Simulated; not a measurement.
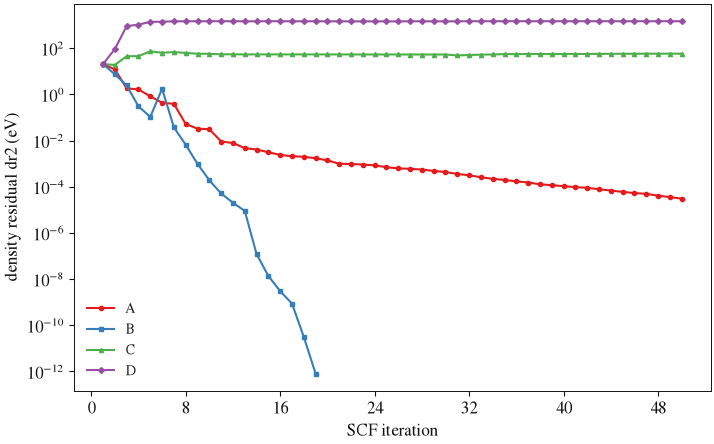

Convergence of one system under several settings.
System: Ca2NiN2 (I4/mmm, 5 atoms in the cell).
Method: DFT, PBE, PAW, plane waves, scalar-relativistic; cutoff 420 eV, 6×6×7 k-mesh, Gaussian smearing of 0.05 eV, collinear spins.

A: Anderson, beta 0.02, history 4, no preconditioner
B: density-residual threshold 1e-11 eV
C: linear mixing, beta 0.4, Kerker
D: linear mixing, beta 1.0, Kerker

Q: Which runs converged, and in how many iterations?

A: Run B converged in 19 iterations. Run A stopped unconverged after 50 (slow but unfinished convergence). Run C stopped unconverged after 50 (a two-step oscillation of the energy, not drawn). Run D stopped unconverged after 50 (the residual grew by about 2 orders of magnitude and ended in a two-step oscillation of the energy, not drawn).

Cost: 4 timed runs behind this (inputs of 5 atoms; 3 unconverged or failed) lasted 13 to 90 s of wall time each, on 2 threads (processor not recorded). The program was a development build.
